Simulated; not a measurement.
Geometry relaxation, with input and output: Al8As8HC (part 1 of 5)

- system: Al8As8HC (slab, 18 atoms in the cell)
- method: DFT PBE+D3(BJ), scalar-relativistic, plane waves, PAW, spin-polarised

The structure derives from an entry of the Crystallography Open Database. The input holds or restrains some coordinates. Forces given for the steps count only the free coordinates. It belongs to a series of runs on one base structure; here: CH put at a hollow Al-As-Al site. Figures and captions count atoms from 1; the log counts them from 0 in places.

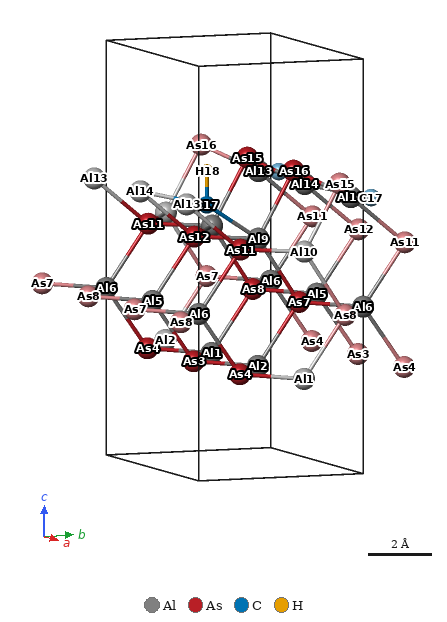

Fig. 1: The starting structure (ball-and-stick view of the cell of the calculation, with the vacuum cut short, seen slightly off an axis; neighbours outside the cell are drawn fainter; atoms are numbered from 1 in the order of the input). An atom can appear more than once, as a periodic image.

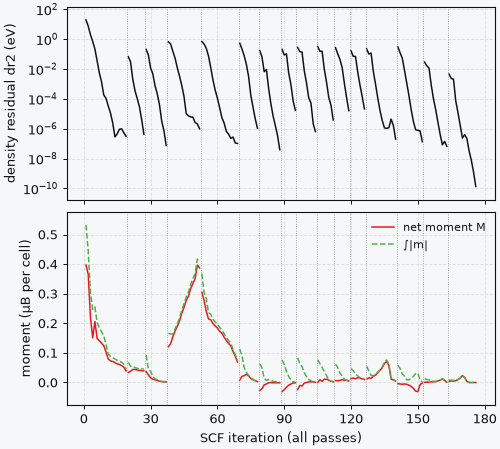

Fig. 2: Convergence of the self-consistent field: density residual dr2 and magnetic moment against the SCF iteration. The dotted lines part the SCF passes of the relaxation: geometry steps, rejected trials and re-solves on a re-selected basis. The 16 passes take 7 to 19 iterations each, 176 in all. The net moment goes from 0.4 to 0.0 μB per cell, and ∫|m| falls to zero.

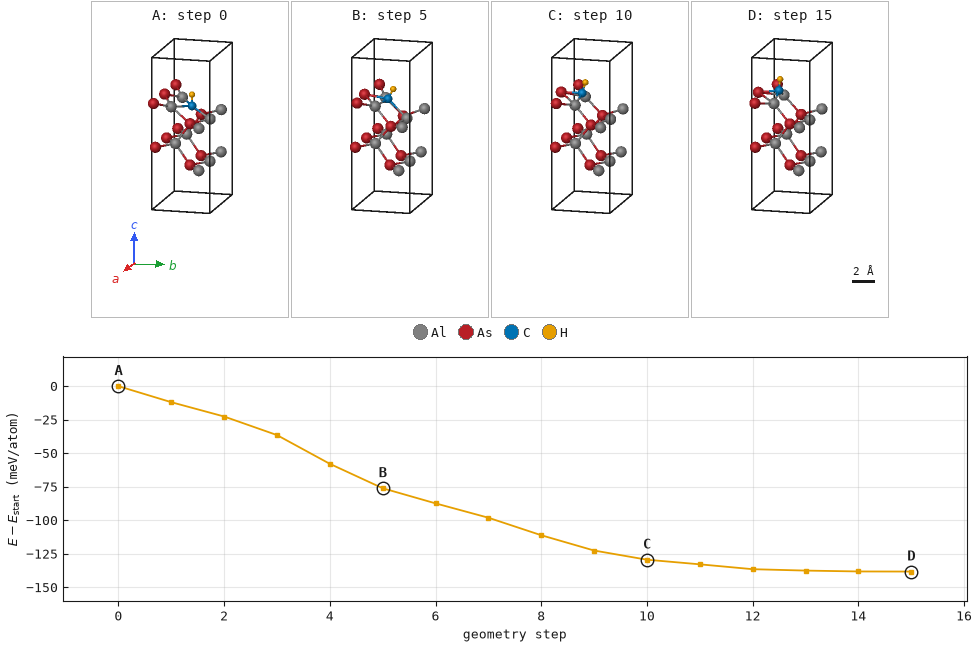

Fig. 3: Frames of the restrained relaxation (ball-and-stick view of the cell of the calculation, with the vacuum cut short (origin shifted), seen slightly off an axis) above the curves, on which the letters mark them (the first geometry is step 0 here and step 1 in the log).

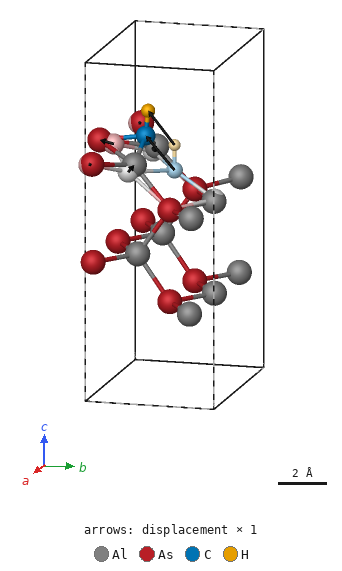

Fig. 4: Start (faint) and end (solid) with the displacements as black arrows, at true length (ball-and-stick view of the cell of the calculation, with the vacuum cut short (origin shifted), seen slightly off an axis). After 15 geometry steps the energy has fallen by 138 meV per atom. The largest force component goes from 0.74 to 0.013 eV/Å. C17 moves most: 1.92 Å. By element the largest moves are C 1.92 Å, H 1.84 Å, As 0.63 Å, Al 0.40 Å. The lattice vectors keep their values. Among the contacts that change: Al9–C17 2.119 → 4.034 Å, As16–C17 2.852 → 2.047 Å, Al13–C17 2.514 → 2.002 Å, Al13–As16 2.428 → 2.763 Å. New bonds form: As16–C17 (2.85 → 2.05 Å). Bonds break: Al9–C17 (2.12 → 4.03 Å). Among the angles that change: As11–Al13–C17 58.0° → 113.8°, As15–Al13–C17 168.3° → 133.9°, Al13–C17–H18 83.5° → 115.7°. (Atoms are counted from 1 in the order of the input.)

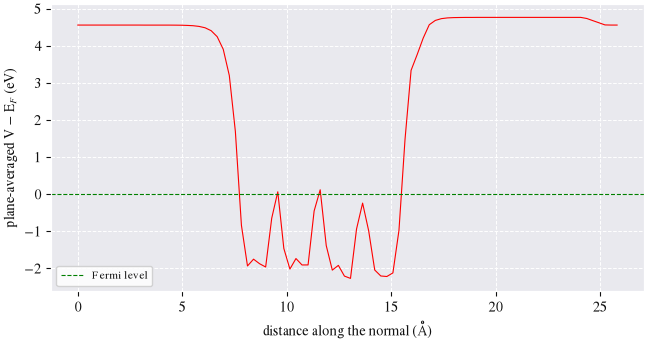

Fig. 5: Plane average of the electrostatic potential energy of an electron across the cell, from the Fermi level. The vacuum level lies 4.76 eV above the Fermi level on the upper side and 4.55 eV on the lower.

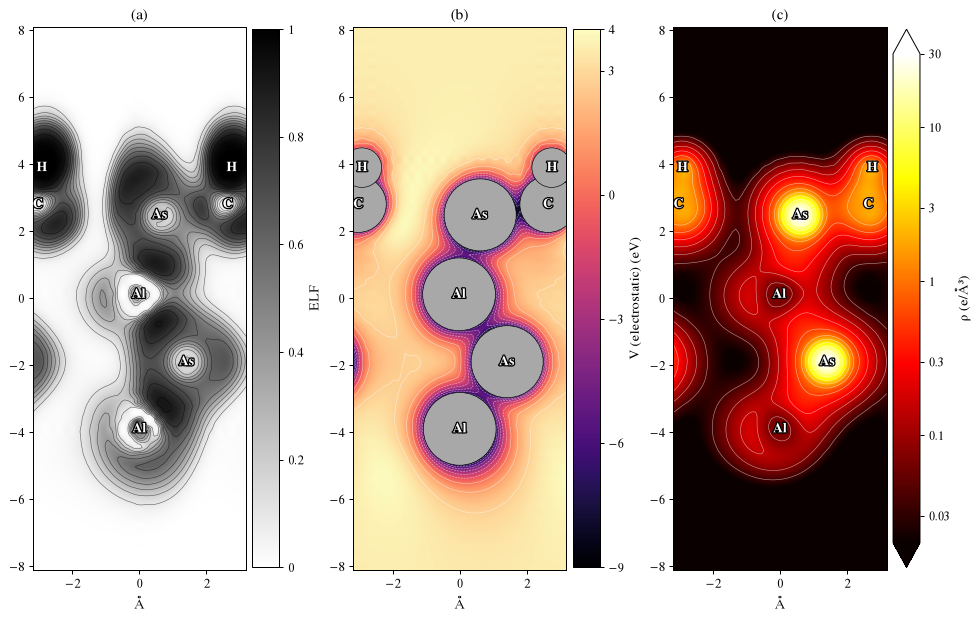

Fig. 6: (a) ELF; (b) electrostatic potential energy of an electron; (c) valence charge density (pseudo) on the (100) plane of the calculation cell, a cut from vacuum to vacuum. Grey discs, where drawn, cover atomic cores. The section cuts through Al, As, C and H sites. C–H (1.10 Å): ρ is about 1.9 e/Å³ halfway; the ELF climbs to about 1 towards the hydrogen, as it does in any bond to H (a covalent bond by its length). As–C (2.05 Å): ρ is about 0.75 e/Å³ halfway; the ELF peaks at about 0.80 between the atoms (localised, shared-pair bonding). Al–As (2.45 Å): ρ is about 0.47 e/Å³ halfway; the ELF peaks at about 0.90 between the atoms (localised, shared-pair bonding). The density dies away to nearly zero in the vacuum. In a PAW calculation such maps are meaningful between the atoms, not at the nuclei.

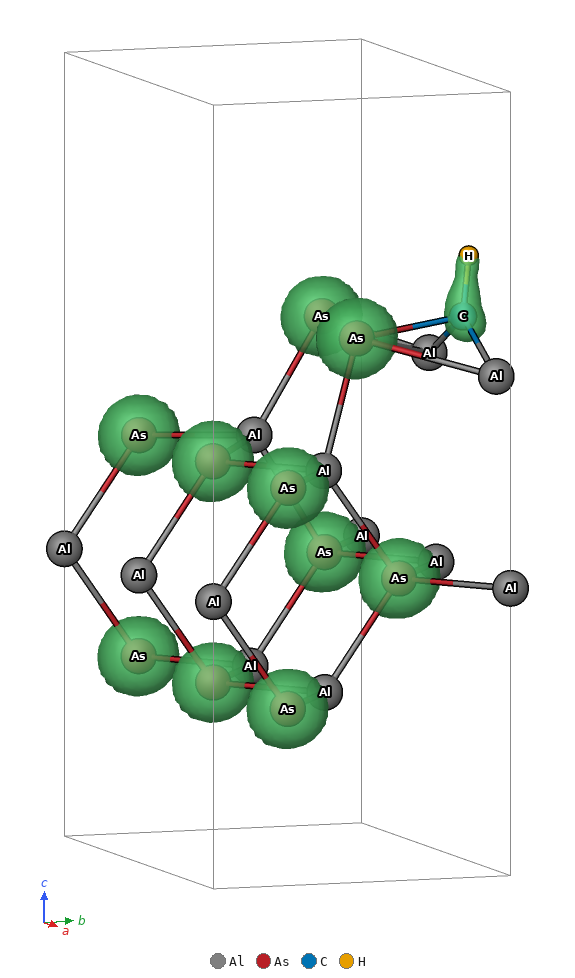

Fig. 7: Isosurface of the valence charge density (pseudo) at 1.5 e/Å³ (green), seen slightly off an axis. Sticks mark near contacts. At this value the density breaks into separate islands; it holds about 55 % of the electrons treated as valence. It is pinched off along the Al–C (2.00 Å), As–C (2.05 Å) and Al–As (2.45 Å) contacts. On the grid the lowest density along these lines, outside the cores, is 1.8 e/Å³ (C–H, 1.10 Å), 0.54 e/Å³ (Al–C, 2.00 Å), 0.75 e/Å³ (As–C, 2.05 Å) and 0.36 e/Å³ (Al–As, 2.45 Å).

The input and output of the run follow.

## Input
```yaml
crystal:
  lattice:
    - [8.0103882425, 0.0, 0.0]
    - [0.0, 5.6641998462, 0.0]
    - [0.0, 0.0, 26.1077911819]
  atoms:
    - { symbol: Al, position: [0.25, 0.5, 0.3255733103] }
    - { symbol: Al, position: [0.75, 0.5, 0.3255733103] }
    - { symbol: As, position: [0.5, 0.25, 0.3255733103] }
    - { symbol: As, position: [0.0, 0.25, 0.3255733103] }
    - { symbol: Al, position: [0.5, 0.0, 0.4022782697] }
    - { symbol: Al, position: [0.0, 0.0, 0.4022782697] }
    - { symbol: As, position: [0.75, 0.75, 0.4022782697] }
    - { symbol: As, position: [0.25, 0.75, 0.4022782697] }
    - { symbol: Al, position: [0.75, 0.5026793545, 0.4827808766] }
    - { symbol: Al, position: [0.25, 0.5026793545, 0.4827808766] }
    - { symbol: As, position: [0.0, 0.2538553376, 0.4794442321] }
    - { symbol: As, position: [0.5, 0.2538553376, 0.4794442321] }
    - { symbol: Al, position: [0.0, -0.0737321271, 0.53829946] }
    - { symbol: Al, position: [0.5, -0.0737321271, 0.53829946] }
    - { symbol: As, position: [0.25, 0.7170807001, 0.5648631961] }
    - { symbol: As, position: [0.75, 0.7170807001, 0.5648631961] }
    - { symbol: C, position: [0.75, 0.1898721486, 0.5273265086], spin: 1.0 }
    - { symbol: H, position: [0.75, 0.1898721486, 0.5694595252] }
basis:
  ecutwfc: 420
kpoints:
  mp_grid: { grid: [4, 5, 1] }
hamiltonian:
  xc: pbe
  dispersion: d3bj
scf:
  occupations: { method: gaussian, width: 0.05 }
output:
  forces: true
  eigenvalues: true
  populations: true
  write_density: true
  write_potential: true
  elf: true
  volumetric_format: npy
magnetization:
  spin_polarized: true
relax:
  adjacent_minimum: "off"
  f_tol: 0.03
  max_steps: 70
  constraints: [{ sites: [0, 1, 2, 3, 4, 5, 6, 7] }]
efield:
  axis: 3
  dipole_correction: true
  ramp_width: 0.04
```

Command:
```bash
dft run input.yaml --threads 4 --pin off --max-ram 10240MiB --backend cpu --events-out ev --progress --plain --runs-dir out
```

## The program's output
```
Engine: dft, x86_64-unknown-linux-gnu
Pseudopotentials: kind: paw
Pseudopotential: Al, paw, valence charge 3, recommended cutoff 420 eV (normal), Al.paw
Pseudopotential: As, paw, valence charge 15, recommended cutoff 420 eV (normal), As.paw
Pseudopotential: C, paw, valence charge 4, recommended cutoff 420 eV (normal), C.paw
Pseudopotential: H, paw, valence charge 1, recommended cutoff 420 eV (normal), H.paw
Functional definition: PBE
  parameter kappa = 0.804
  parameter beta = 0.06672455060314922
  exchange = pbe_x(kappa = kappa, mu = beta*pi^2/3)
  correlation = pbe_c(beta = beta)
Crystal: 18 atoms, lattice volume = 1184.574 Å³
Basis set: ecut = 420 eV, 23239 PW (Γ), exchange–correlation on 108×80×360 points (8 copies of the dense FFT grid, shifted against one another)
Bands: 93, of which v1, the nominal top of the filled ones, is band 75 counted from 1 (74 counted from 0)
Symmetry: 2 space group operations
k-points: 9 of 20 (time reversal used)
Non-local potential: Al, projectors of the file, l = 0: 2, l = 1: 2, l = 2: 1
Non-local potential: As, projectors of the file, l = 0: 2, l = 1: 2, l = 2: 3, l = 3: 1
Non-local potential: C, projectors of the file, l = 0: 2, l = 1: 2, l = 2: 1
Non-local potential: H, projectors of the file, l = 0: 2, l = 1: 1
PAW form: soft (Blöchl's): semilocal exchange-correlation on the pseudo side does not see the compensation charge
PAW one-centre angular grid: Al, 110 points (default); XC on 64 Gauss nodes
PAW one-centre angular grid: As, 590 points (default); XC on 64 Gauss nodes
PAW one-centre angular grid: C, 110 points (default); XC on 64 Gauss nodes
PAW one-centre angular grid: H, 110 points (default); XC on 64 Gauss nodes
Initial density: superposition of atomic densities (neutral atoms: chi_scale 0, normalization atom)
Starting moments: Σ|m| = 1 μB on 1 of 18 sites
Initial wavefunctions: pseudopotential atomic-orbital guess
Functional: x = pbe(κ = 0.804, μ = 0.2195149727645171), c = pbe(β = 0.06672455060314922)
```

The PBE+D3(BJ) relaxation behind this (18 atoms in its input) took 15 min of wall time on 4 threads of Intel Xeon 6975P-C (Granite Rapids), with a peak memory of 3.5 GiB. The host was shared with other jobs. The program was a development build.
